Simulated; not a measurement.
GaN

Input file:

```
crystal:
  lattice:
    - [0.0, 2.2742384873, 2.2060113327]
    - [2.2742384873, 0.0, 2.2060113327]
    - [2.2742384873, 2.2742384873, 0.0]
  atoms:
    - { symbol: Ga, position: [0.0, 0.0, 0.0] }
    - { symbol: "N", position: [0.75, 0.75, 0.75] }
basis:
  ecutwfc: 420
kpoints:
  mp_grid: { grid: [10, 10, 10] }
hamiltonian:
  xc: pbe
scf:
  occupations: { method: gaussian, width: 0.05 }
output:
  forces: true
  stress: true
  eigenvalues: true
  write_density: true
  write_potential: true
  elf: true
  volumetric_format: npy
```

Command:

```sh
dft run input.yaml --threads 1 --pin off --max-ram 2560MiB --backend cpu --events-out ev --progress --plain --runs-dir out
```

Below, planes, directions and counts refer to the conventional cell (a = 3.22 Å, b = 3.22 Å, c = 4.41 Å, α = 90.00°, β = 90.00°, γ = 90.00°).

Space group I-4m2; a structure from a database of computed crystals, not necessarily the ambient phase; changed on purpose from its base cell (strain -0.0300 x Voigt [0, 0, 1, 0, 0, 0], atoms carried along); computed pressure about 6 GPa in this cell.

These are results of an electronic-structure code, DFT PBE, scalar-relativistic, plane waves, PAW, not measurements.

Q: Predict the valence pseudo-density and electron localisation function between the atoms.

A: Ga–N (1.95 Å): ρ is about 0.74 e/Å³ halfway; the ELF peaks at about 0.85 in the valence shell of N, 0.7 Å from its nucleus, and is about 0.45 at the midpoint.

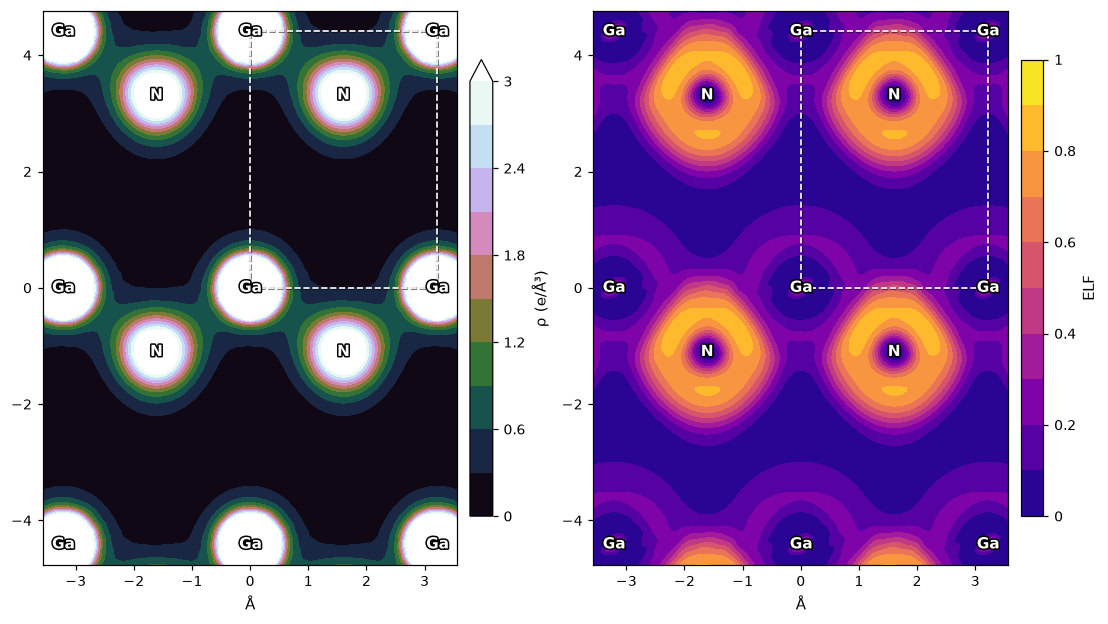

Computed valence pseudo-density and electron localisation function on the (100) plane of the conventional cell, in this order. 

The density is the valence pseudo-density of a PAW calculation; it isn't the true density close to the nuclei.

Cost: the PBE single point behind this (2 atoms in its input) took 2 s of wall time on one thread of Intel Xeon 6975P-C (Granite Rapids), with a peak memory of 0.39 GiB. The host was shared, so the time is rough. The program was a development build.
